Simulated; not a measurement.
Geometry relaxation, with input and output: Sc

- system: Sc (1 atom in the cell)
- method: DFT PBE, scalar-relativistic, plane waves, PAW, no spin polarisation

The structure derives from a Materials Project entry. Figures and captions count atoms from 1; the log counts them from 0 in places.

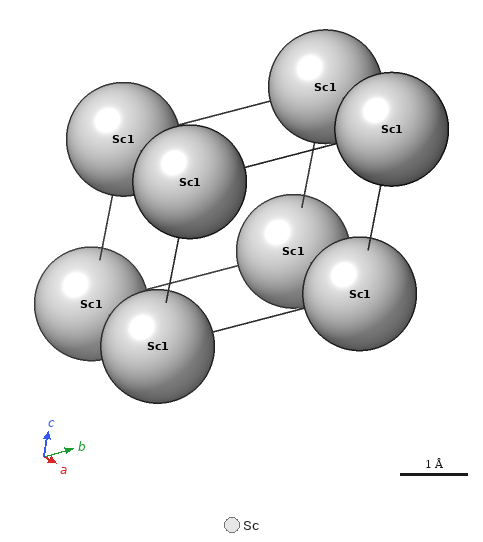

*The structure as given in the input (spheres-only view of the cell of the calculation, seen slightly off an axis; atoms are numbered from 1 in the order of the input).*

## Input
```yaml
crystal:
  lattice:
    - [3.2019616822, 0.0, 0.0]
    - [1.5021078373, 2.8441406042, 0.0]
    - [1.5489936237, 0.926446803, 2.6741812389]
  atoms:
    - { symbol: Sc, position: [0.0, 0.0, 0.0] }
basis:
  ecutwfc: 420
kpoints:
  mp_grid: { grid: [14, 14, 14] }
hamiltonian:
  xc: pbe
scf:
  occupations: { method: gaussian, width: 0.1 }
output:
  forces: true
  stress: true
  eigenvalues: true
  write_density: true
  write_potential: true
  elf: true
  volumetric_format: npy
relax:
  adjacent_minimum: "off"
  f_tol: 0.02
  max_steps: 70
  cell: { stress_tol: 0.1 }
```

Run as:
```bash
dft run input.yaml --threads 2 --pin off --max-ram 5120MiB --backend cpu --events-out ev --progress --plain --runs-dir out
```

## Output
```
Engine: dft, aarch64-unknown-linux-gnu
Pseudopotentials: kind: paw
Pseudopotential: Sc, paw, valence charge 11, recommended cutoff 420 eV (normal), Sc.paw
Functional definition: PBE
  parameter kappa = 0.804
  parameter beta = 0.06672455060314922
  exchange = pbe_x(kappa = kappa, mu = beta*pi^2/3)
  correlation = pbe_c(beta = beta)
Crystal: 1 atoms, lattice volume = 24.353 Å³
Basis set: ecut = 420 eV, 499 PW (Γ), exchange–correlation on 48×48×48 points (8 copies of the dense FFT grid, shifted against one another)
Bands: 10, of which v1, the nominal top of the filled ones, is band 6 counted from 1 (5 counted from 0)
Symmetry: 2 space group operations
Space group: P-1 (ITA 2), of the structure as read, at distance tolerance 2.9e-5 Å
k-points: 1376 of 2744
Non-local potential: Sc, projectors of the file, l = 0: 3, l = 1: 2, l = 2: 3, l = 3: 1
PAW form: soft (Blöchl's): semilocal exchange-correlation on the pseudo side does not see the compensation charge
PAW one-centre angular grid: Sc, 590 points (default); XC on 64 Gauss nodes
Initial density: superposition of atomic densities (neutral atoms: chi_scale 0, normalization atom), corrected by the library's trained network
Initial wavefunctions: pseudopotential atomic-orbital guess
Functional: x = pbe(κ = 0.804, μ = 0.2195149727645171), c = pbe(β = 0.06672455060314922)
SCF iter   1: F=—  HF=-2135.760789 eV  |F-HF|=—  |Δ(HF+E_count)|=         —  Δρ=7.66e-4  dr2=6.67e-5  ethr=1.77e-3  ⟨swp⟩=4.1  Hψ=70149  notcnv=0
preconditioner: auto → none  [metal: Δε(μ)=0.003 eV  Ē_g=3.914 eV  σ=0.100 eV  W_gap=0.02  n_scr=6 (ndim 8)  ℏωp=13.0 eV  f_vac=0.000  D(μ)=1.82/eV (n_scr^D=14)  sad-step TF]
SCF iter   2: F=—  HF=-2135.760494 eV  |F-HF|=—  |Δ(HF+E_count)|=   2.95e-4  Δρ=4.75e-4  dr2=3.12e-5  ethr=6.07e-7  ⟨swp⟩=2.0  Hψ=30750  notcnv=0
SCF iter   3: F=—  HF=-2135.760519 eV  |F-HF|=—  |Δ(HF+E_count)|=   2.57e-5  Δρ=2.46e-4  dr2=1.84e-5  ethr=2.84e-7  ⟨swp⟩=2.0  Hψ=19708  notcnv=0
SCF iter   4: F=—  HF=-2135.760513 eV  |F-HF|=—  |Δ(HF+E_count)|=   6.12e-6  Δρ=6.05e-5  dr2=9.66e-7  ethr=1.68e-7  ⟨swp⟩=2.5  Hψ=20708  notcnv=0
iter 5 did not close the SCF: its close was put off for the readings that it lacked (scf_convergence_deferred on its scf_iter line)
SCF iter   5: F=-2135.760513 eV  HF=-2135.760513 eV  |F-HF|=1.59e-8  |Δ(HF+E_count)|=   1.72e-7  Δρ=1.72e-5  dr2=5.31e-8  ethr=8.78e-9  ⟨swp⟩=2.1  Hψ=17442  notcnv=0
SCF iter   6: F=-2135.760513 eV  HF=-2135.760513 eV  |F-HF|=5.91e-12  |Δ(HF+E_count)|=   5.06e-9  Δρ=4.88e-7  dr2=3.55e-11  ethr=4.82e-10  ⟨swp⟩=4.5  Hψ=63369  notcnv=0
SCF 1 converged in 6 iterations: F = -2135.760513 eV  dr2 = 3.55e-11
  greatest PAW one-centre occupation: 0.998 electrons in one spin orbital (limit 2), on the Sc atom at site 0 (counted from 0), in its partial waves of l = 0
relax step   1: F+E_penalty+E_count = -2135.76051318 eV  Δ(F+E_penalty+E_count) = +0.000e0 eV  max|allowed force component| = 0.000e0 eV/Å  Δτ_max = 0.0000 Å  P = +0.671 GPa  Ω = 24.353 Å³  (6 SCF iters, accepted)
Crystal: 1 atoms, lattice volume = 24.688 Å³
Basis set: ecut = 420 eV, 519 PW (Γ), exchange–correlation on 48×48×48 points (8 copies of the dense FFT grid, shifted against one another)
Initial density: handed on by an earlier stage of this run
Initial wavefunctions: those handed on with the density
iter 1 solved again at ethr=7.89e-7 eV; its pass at ethr=3.10e-3 eV (dr2=8.68e-5 eV) is discarded
SCF iter   1: F=—  HF=-2135.765314 eV  |F-HF|=—  |Δ(HF+E_count)|=         —  Δρ=8.24e-4  dr2=7.72e-5  ethr=7.89e-7  ⟨swp⟩=2.3  Hψ=101690  notcnv=0
preconditioner: auto → none  [metal: Δε(μ)=0.006 eV  Ē_g=3.865 eV  σ=0.100 eV  W_gap=0.03  n_scr=8 (ndim 8)  ℏωp=12.9 eV  f_vac=0.000  D(μ)=1.83/eV (n_scr^D=14)]
SCF iter   2: F=—  HF=-2135.765344 eV  |F-HF|=—  |Δ(HF+E_count)|=   3.02e-5  Δρ=4.24e-4  dr2=2.01e-5  ethr=7.02e-7  ⟨swp⟩=1.0  Hψ=13760  notcnv=0
SCF iter   3: F=-2135.765357 eV  HF=-2135.765357 eV  |F-HF|=3.64e-10  |Δ(HF+E_count)|=   1.27e-5  Δρ=1.83e-5  dr2=4.88e-8  ethr=9.09e-10  ⟨swp⟩=5.5  Hψ=74024  notcnv=0
SCF 2 converged in 3 iterations: F = -2135.765357 eV  dr2 = 4.88e-8
relax step   2: F+E_penalty+E_count = -2135.76535712 eV  Δ(F+E_penalty+E_count) = -4.844e-3 eV  max|allowed force component| = 0.000e0 eV/Å  Δτ_max = 0.0000 Å  P = -0.087 GPa  Ω = 24.688 Å³  energy of the carried Pulay correction = -4.940e-5 eV  (3 SCF iters, dr2 threshold 1.00e-7 eV, accepted)
Crystal: 1 atoms, lattice volume = 24.598 Å³
Basis set: ecut = 420 eV, 531 PW (Γ), exchange–correlation on 48×48×48 points (8 copies of the dense FFT grid, shifted against one another)
iter 1 solved again at ethr=2.31e-7 eV; its pass at ethr=3.10e-3 eV (dr2=2.54e-5 eV) is discarded
SCF iter   1: F=—  HF=-2135.765986 eV  |F-HF|=—  |Δ(HF+E_count)|=         —  Δρ=4.67e-4  dr2=2.74e-5  ethr=2.31e-7  ⟨swp⟩=3.0  Hψ=99337  notcnv=0
preconditioner: auto → none  [metal: Δε(μ)=0.002 eV  Ē_g=3.875 eV  σ=0.100 eV  W_gap=0.01  n_scr=8 (ndim 8)  ℏωp=13.0 eV  f_vac=0.000  D(μ)=1.81/eV (n_scr^D=14)]
SCF iter   2: F=—  HF=-2135.765994 eV  |F-HF|=—  |Δ(HF+E_count)|=   8.37e-6  Δρ=2.37e-4  dr2=6.73e-6  ethr=2.31e-7  ⟨swp⟩=1.0  Hψ=13760  notcnv=0
SCF iter   3: F=-2135.765998 eV  HF=-2135.765998 eV  |F-HF|=4.54e-8  |Δ(HF+E_count)|=   3.42e-6  Δρ=2.03e-5  dr2=8.25e-8  ethr=9.09e-10  ⟨swp⟩=5.4  Hψ=67443  notcnv=0
SCF 3 converged in 3 iterations: F = -2135.765998 eV  dr2 = 8.25e-8
relax step   3: F+E_penalty+E_count = -2135.76599752 eV  Δ(F+E_penalty+E_count) = -6.404e-4 eV  max|allowed force component| = 0.000e0 eV/Å  Δτ_max = 0.0000 Å  P = +0.095 GPa  Ω = 24.598 Å³  energy of the carried Pulay correction = -3.622e-5 eV  (3 SCF iters, dr2 threshold 1.00e-7 eV, accepted)
Crystal: 1 atoms, lattice volume = 24.644 Å³
iter 1 solved again at ethr=6.72e-8 eV; its pass at ethr=3.10e-3 eV (dr2=7.39e-6 eV) is discarded
SCF iter   1: F=—  HF=-2135.766032 eV  |F-HF|=—  |Δ(HF+E_count)|=         —  Δρ=1.52e-4  dr2=4.39e-6  ethr=6.72e-8  ⟨swp⟩=2.0  Hψ=89421  notcnv=0
preconditioner: auto → none  [metal: Δε(μ)=0.030 eV  Ē_g=3.868 eV  σ=0.100 eV  W_gap=0.16  n_scr=8 (ndim 8)  ℏωp=13.0 eV  f_vac=0.000  D(μ)=1.82/eV (n_scr^D=14)]
SCF iter   2: F=—  HF=-2135.766033 eV  |F-HF|=—  |Δ(HF+E_count)|=   1.33e-6  Δρ=7.60e-5  dr2=1.01e-6  ethr=3.99e-8  ⟨swp⟩=1.0  Hψ=13760  notcnv=0
SCF iter   3: F=-2135.766033 eV  HF=-2135.766033 eV  |F-HF|=1.55e-8  |Δ(HF+E_count)|=   1.81e-7  Δρ=9.18e-6  dr2=1.96e-8  ethr=7.49e-10  ⟨swp⟩=5.3  Hψ=64213  notcnv=0
SCF 4 converged in 3 iterations: F = -2135.766033 eV  dr2 = 1.96e-8
relax step   4: F+E_penalty+E_count = -2135.76603347 eV  Δ(F+E_penalty+E_count) = -3.595e-5 eV  max|allowed force component| = 0.000e0 eV/Å  Δτ_max = 0.0000 Å  P = +0.001 GPa  Ω = 24.644 Å³  energy of the carried Pulay correction = -4.292e-5 eV  (3 SCF iters, dr2 threshold 8.24e-8 eV, accepted)
Initial wavefunctions: pseudopotential atomic-orbital guess (no wavefunctions were taken with the density)
iter 1 solved again at ethr=6.07e-8 eV; its pass at ethr=3.10e-3 eV (dr2=6.68e-6 eV) is discarded
SCF iter   1: F=—  HF=-2135.766072 eV  |F-HF|=—  |Δ(HF+E_count)|=         —  Δρ=3.93e-5  dr2=6.05e-8  ethr=6.07e-8  ⟨swp⟩=2.3  Hψ=103370  notcnv=0
SCF iter   2: F=—  HF=-2135.766074 eV  |F-HF|=—  |Δ(HF+E_count)|=   1.58e-6  Δρ=1.89e-5  dr2=1.04e-8  ethr=5.50e-10  ⟨swp⟩=2.4  Hψ=18957  notcnv=0
SCF iter   3: F=—  HF=-2135.766074 eV  |F-HF|=—  |Δ(HF+E_count)|=   3.34e-8  Δρ=4.68e-6  dr2=1.55e-9  ethr=9.47e-11  ⟨swp⟩=2.6  Hψ=21499  notcnv=0
SCF iter   4: F=-2135.766074 eV  HF=-2135.766074 eV  |F-HF|=5.64e-11  |Δ(HF+E_count)|=   1.75e-9  Δρ=7.22e-7  dr2=2.88e-11  ethr=1.00e-12  ⟨swp⟩=3.3  Hψ=56553  notcnv=0
SCF 5 converged in 4 iterations: F = -2135.766074 eV  dr2 = 2.88e-11
relax step   5: F+E_penalty+E_count = -2135.76607369 eV  Δ(F+E_penalty+E_count) = -4.022e-5 eV  max|allowed force component| = 0.000e0 eV/Å  Δτ_max = 0.0000 Å  P = -0.001 GPa  Ω = 24.644 Å³  stress off target by 1.22e-2 GPa  SCF on the basis re-selected at this cell (its energy is not comparable with the rows above)  (4 SCF iters)
```

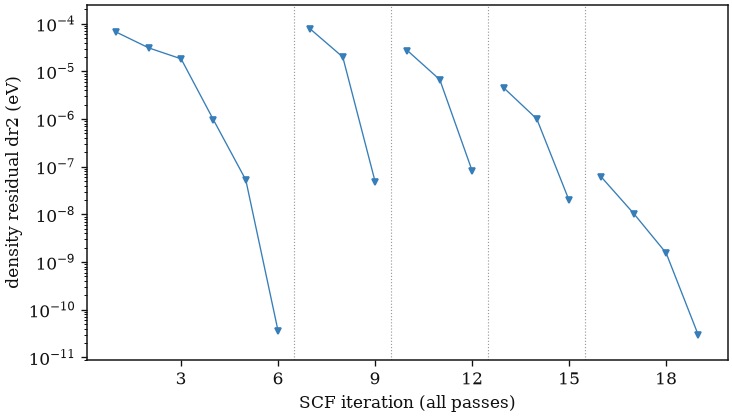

*Convergence of the self-consistent field: density residual dr2 against the SCF iteration. The dotted lines part the SCF passes of the relaxation: geometry steps, rejected trials and re-solves on a re-selected basis.*

The 5 passes take 3 to 6 iterations each, 19 in all.

```
basis re-selected at this cell: Δ(F+E_penalty+E_count) = -4.022e-5 eV, ΔP = -0.001 GPa vs the last step (what re-selecting the basis moved, of the pressure what is left beyond the Pulay correction that the steps carried, after the strain that the cell walked since its last selection, with what the two solves' SCF thresholds leave and, on support functions, any second-order correction that the steps lacked; it is no measure of the basis error at this ecutwfc). This SCF's stress stands 1.22e-2 GPa from its target on what of the cell is left free (relax.cell.stress_tol is 1.00e-1 GPa) and its largest allowed force component is 0.00e0 eV/Å (relax.f_tol is 2.00e-2 eV/Å): within both
SCF converged after 4 iterations
Free energy (F): -2135.766074 eV
Harris-Foulkes:  -2135.766074 eV  (|F-HF|=5.64e-11)
Internal energy: -2135.756978 eV  (E = F + TS)
E sigma→0 (E₀):  -2135.761526 eV
Entropy (-TS):   -0.009095 eV (-9.095 meV/atom)
Fermi energy:    9.317142 eV
--- Per-component energies (eV) ---
  E_band       = -168.349691
  E_kinetic    = 260.379275
  E_local      = -843.367993  (includes V_loc(G=0)·N_el)
  E_nonlocal   = 83.388908
  E_hartree    = 288.052382
  E_xc         = -104.019338
  E_vxc        = -128.732443  (∫ρ·V_xc dr)
  E_paw        = -955.531041  (= ΣΔE_a)
  E_vpaw       = -116.122246  (= ΣTr[D̂ρ^β])
  E_aug_tail   = 0.000011  (compensation charges beyond the density's cutoff)
  E_ewald      = -864.659182
  E_smearing   = -0.009095  (= −TS)
  E_closure    = 0.000000  (closes the sum)
  Σ components = -2135.766074   (vs F -2135.766074, Δ=0.00e0)
--- Forces (eV/Å), atoms counted from 1 ---
  atom   1  Sc     0.00000000     0.00000000     0.00000000
  max |Σ_I F_I| component: 0.00e0 eV/Å
--- Stress (GPa, compression-positive) ---
        0.001571       0.004603      -0.008348
        0.004603      -0.003417      -0.005390
       -0.008348      -0.005390      -0.000182
  P = ⅓ Tr σ = -0.0007 GPa (-0.007 kbar)
--- Band table (eV; the first three rows and the last of 1376) ---
  k-point 0: bands = ["-40.1168", "-18.5297", "-18.5297", "-18.5297", "4.1341", "10.8991", "10.8993", "10.9034", "12.2745", "12.2794"]
  k-point 1: bands = ["-40.1139", "-18.5498", "-18.5323", "-18.5323", "4.2629", "10.8042", "10.9470", "10.9495", "12.2409", "12.2456"]
  k-point 2: bands = ["-40.1057", "-18.6059", "-18.5396", "-18.5395", "4.6387", "10.5503", "11.0565", "11.0592", "12.1832", "12.1871"]
  k-point 1375: bands = ["-40.0577", "-18.9242", "-18.5818", "-18.5814", "7.5560", "9.5401", "10.7896", "10.7944", "13.1662", "13.1682"]
--- Relaxed structure (4 steps of the walk, 4 accepted, 1 SCFs on fresh bases) ---
  F+E_penalty+E_count = -2135.76607369 eV   max|allowed force component| = 0.000e0 eV/Å   (the final SCF, on the basis selected at the relaxed cell)
  cell:  # Å, volume = 24.6437 Å³
    - [3.2655855394217004, 0.05689394765661434, 0.012985451558456132]
    - [1.5824911481516575, 2.8570948726965657, 0.018285964586229067]
    - [1.6070791457842657, 0.9609612506771802, 2.6773939096714647]
  atoms:
    - { symbol: Sc, position: [0.0, 0.0, 0.0] }
```

## Trajectory as extended XYZ (Å, eV, eV/Å), 5 frames, from step=1 to step=5
```
1
Lattice="3.2020 0.0000 0.0000 1.5021 2.8441 0.0000 1.5490 0.9264 2.6742" Properties=species:S:1:pos:R:3:forces:R:3 step=1 energy=-2135.76051 pressure_GPa=0.67
Sc    0.0000    0.0000    0.0000    0.0000   0.0000   0.0000
1
Lattice="3.2479 0.0335 0.0141 1.5534 2.8585 0.0176 1.5926 0.9525 2.6847" Properties=species:S:1:pos:R:3:forces:R:3 step=2 energy=-2135.76536 pressure_GPa=-0.09
Sc    0.0000    0.0000    0.0000    0.0000   0.0000   0.0000
1
Lattice="3.2620 0.0538 0.0181 1.5780 2.8553 0.0236 1.6087 0.9621 2.6791" Properties=species:S:1:pos:R:3:forces:R:3 step=3 energy=-2135.76600 pressure_GPa=0.10
Sc    0.0000    0.0000    0.0000    0.0000   0.0000   0.0000
1
Lattice="3.2656 0.0569 0.0130 1.5825 2.8571 0.0183 1.6071 0.9610 2.6774" Properties=species:S:1:pos:R:3:forces:R:3 step=4 energy=-2135.76603 pressure_GPa=0.00
Sc    0.0000    0.0000    0.0000    0.0000   0.0000   0.0000
1
Lattice="3.2656 0.0569 0.0130 1.5825 2.8571 0.0183 1.6071 0.9610 2.6774" Properties=species:S:1:pos:R:3:forces:R:3 step=5 energy=-2135.76607 pressure_GPa=-0.00
Sc    0.0000    0.0000    0.0000    0.0000   0.0000   0.0000
```

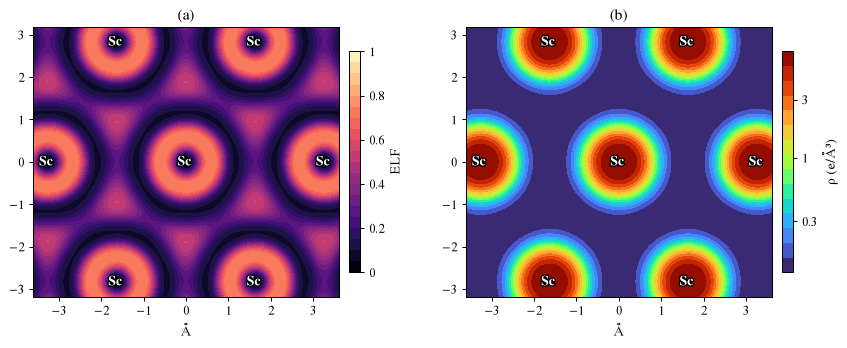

*(a) electron localisation function; (b) valence pseudo-density on the (111) plane of the conventional cell.*

Atoms in the plane: Sc. Sc–Sc (3.27 Å): ρ is about 0.11 e/Å³ halfway; the ELF is about 0.25 at the midpoint; no shared electron pair. Away from the nuclei the density in this plane falls to 0.11 e/Å³ at its lowest. The strong features right at Sc lie inside the PAW spheres (semicore, d or f shells) and say nothing about bonding. The plotted fields are those of the smooth pseudo-waves, so they aren't physical inside the PAW spheres.

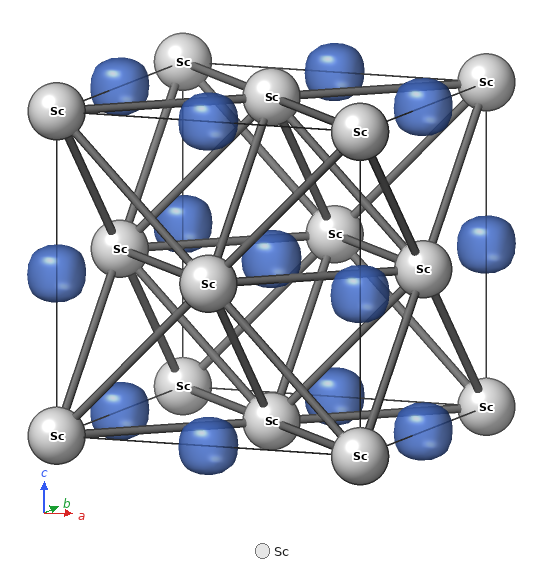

*Isosurface of the ELF at 0.7 (blue), seen at an oblique angle. Only the valence region is drawn (cores and ρ < 0.01 e/Å³ removed). Sticks mark near contacts. The outline is the cell set on symmetry axes.*

Profiles from the grid: Sc–Sc (3.27 Å): the ELF is about 0.25 at the midpoint (no localised pair between them).

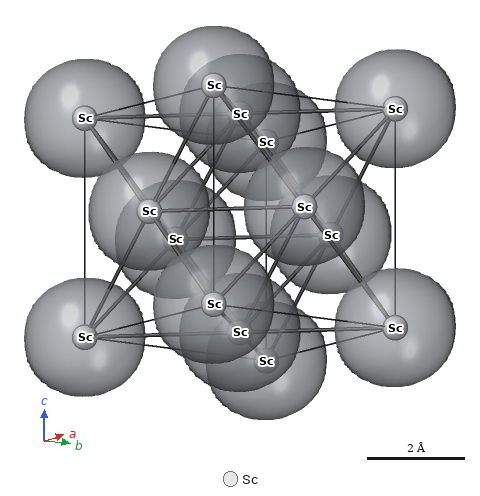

*Isosurface of the valence charge density (pseudo) at 0.15 e/Å³ (grey), seen at an oblique angle. Sticks mark near contacts. The outline is the cell set on symmetry axes.*

At this value the density breaks into separate islands; it holds about 80 % of the electrons treated as valence (semicore included). It is pinched off along the Sc–Sc (3.27 Å) contacts. On the grid the lowest density along these lines, outside the cores, is 0.11 e/Å³ (Sc–Sc, 3.27 Å).

## Results in brief

```json
{"quantity": "outcome", "value": "converged"}
{"quantity": "space group (tolerance 0.01 Å)", "value": "P-1 (2) → Fm-3m (225)"}
{"quantity": "electrons treated", "value": "11"}
{"quantity": "free energy", "value": "−2135.7661 eV"}
{"quantity": "Fermi energy", "value": "9.317 eV"}
{"quantity": "gap on the k-point mesh", "value": "none (metallic)"}
{"quantity": "pressure", "value": "0.00 GPa"}
{"quantity": "final volume", "value": "24.64 Å³"}
{"quantity": "largest force (length of the vector) at the end", "value": "under 0.001 eV/Å"}
{"quantity": "final cell", "value": "a = 3.266 Å, b = 3.266 Å, c = 3.267 Å, α = 59.99°, β = 59.99°, γ = 60.02°"}
{"quantity": "hardware", "value": "2 threads of Arm Neoverse V1, 24 GiB of memory available, shared host"}
{"quantity": "wall time", "value": "56 s (CPU time 1.8 min)"}
{"quantity": "peak memory", "value": "0.74 GiB"}
```
